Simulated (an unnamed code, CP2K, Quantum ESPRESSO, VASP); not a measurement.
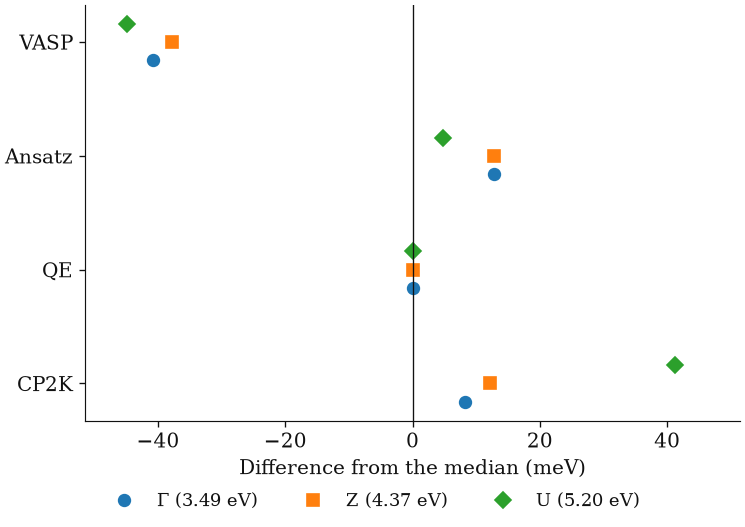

Lowest conduction level at each named k point, counted from the valence-band top at Γ, for HfO₂, space group Pnma, 12 atoms in the cell, volume scaled by a factor 0.98; a = 5.52 Å, b = 3.31 Å, c = 6.46 Å, α = 90.00°, β = 90.00°, γ = 90.00°. Four programs ran PBE (no spin polarisation, no spin-orbit coupling) on the same cell and 5×8×4 k mesh. The plot shows each result less the median of the plane-wave runs, which the legend gives. In reduced coordinates of the cell that was run, Z is (0, 0, −0.5) and U is (0, −0.5, −0.5). The cell is at 9 GPa in the unnamed code.

### What spread should one expect between these programs?

The plane-wave programs (unnamed code, VASP and Quantum ESPRESSO) agree within 54 meV at these points; their potentials differ as well, also in the shells treated as valence. CP2K departs by up to +41 meV (at U).

| program | kind | valence electrons | Γ (eV) | Z (eV) | U (eV) |
| --- | --- | --- | --- | --- | --- |
| CP2K | local basis | 96 | 3.494 | 4.380 | 5.245 |
| Quantum ESPRESSO | plane waves | 96 | 3.485 | 4.367 | 5.204 |
| unnamed code | plane waves | 152 | 3.498 | 4.380 | 5.209 |
| VASP | plane waves | 88 | 3.444 | 4.330 | 5.160 |

Settings. POTENTIAL_UZH Hf GTH-PBE-q12, O GTH-PBE-q6; TZVP-MOLOPT-PBE-GTH basis, Fermi-Dirac smearing of 0.05 eV (CP2K). SSSP 1.3 efficiency PBE, 816 eV cutoff, Fermi-Dirac smearing of 0.05 eV (Quantum ESPRESSO). Unnamed-code PAW, 420 eV cutoff, Fermi-Dirac smearing of 0.05 eV (unnamed code). VASP PAW PBE potentials, release 64 (Hf_pv, O), 520 eV cutoff, Fermi-Dirac smearing of 0.05 eV (VASP 6.6.1).

Spin-orbit coupling is left out, which matters for Hf. LDA, GGA and most meta-GGA functionals understate gaps. The usual form of HfO2 is monoclinic. CP2K: the basis of atomic orbitals isn't converged, which shifts gaps and empty levels.

Cost of the runs:

- unnamed code: 9.7 s of wall time on 4 threads of an Arm Neoverse V1, started by `dft run input.yaml --threads 4 --pin off --max-ram 11264MiB --backend cpu --events-out ev --progress --plain --runs-dir out`.
- VASP: on 1 core of an Intel Xeon Platinum 8488C (Sapphire Rapids), started by `mpirun -np 1 vasp_std > vasp.out`.
- Quantum ESPRESSO: on 2 cores (one MPI rank each) of an Arm Neoverse V2, started by `OMP_NUM_THREADS=1 mpirun -n 2 pw.x -nk 2 -in pw.in > pw.out`.
- CP2K: on 8 cores (one MPI rank each) of an Intel Xeon Platinum 8488C (Sapphire Rapids), started by `OMP_NUM_THREADS=1 mpirun -n 8 cp2k.psmp -i hfo2_eos.inp -o hfo2_eos.out`.

Time is that of a single run on a host shared with other jobs, which can slow it. A run may also have computed things that aren't shown. The unnamed code was a development build. The version of Quantum ESPRESSO was 7.5.
